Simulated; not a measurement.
Read the following structure.

```
Al N
1.0
     5.34967    0.00000    0.00000
     0.00000    3.08863    0.00000
    -1.78322    0.00000    2.52186
Al N
2 2
Cartesian
  -0.2449 0.0000 0.3464
  2.4299 1.5443 0.3464
  3.5664 0.0000 0.6305
  0.8916 1.5443 0.6305
```

### Say what kind of structure these coordinates give.

The solid is AlN. Space group: Cm (No. 8). Lattice: base-centred monoclinic. Counting shared atoms by their share gives 2 Al, 2 N, or 4 atoms. Coordination numbers (contacts within bonding distance): Al 3 and N 3.

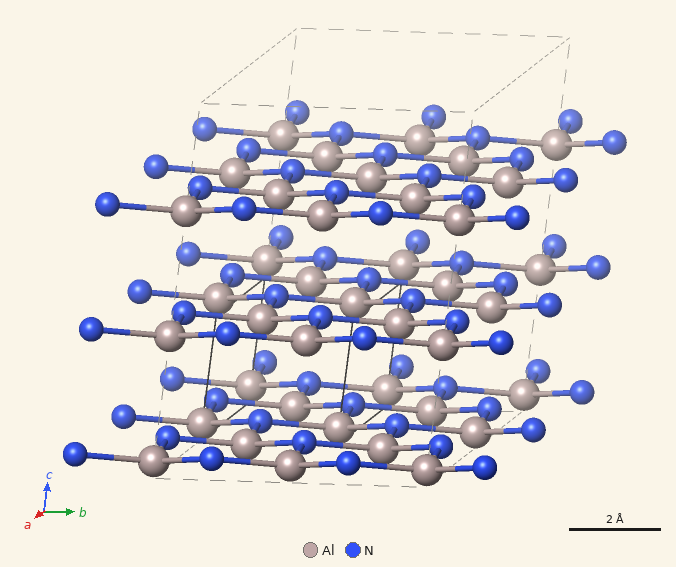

We look at a ball-and-stick model of the crystal slightly off an axis. The solid box is one conventional unit cell, and 2×2×3 cells are shown. Some neighbours outside the box are added. Colours: aluminium light grey, nitrogen blue.

Its origin is a structure listed in the Materials Project. The cell was then strained or its atoms displaced on purpose. It went into a calculation with the program.

At this level of theory the cell isn't at rest (compressed, at 21 GPa and force components up to 6.1 eV/Å), so its distances can differ from those at equilibrium, the more so the softer the solid.

The LDA single point behind this (2 atoms in its input) needed 6.2 s on one thread of Arm Neoverse V2, with a peak memory of 0.34 GiB. Launch command: `dft run input.yaml --threads 1 --pin off --max-ram 2560MiB --backend cpu --events-out ev --progress --plain --runs-dir out`. The host was shared with other jobs. The program was a development build.
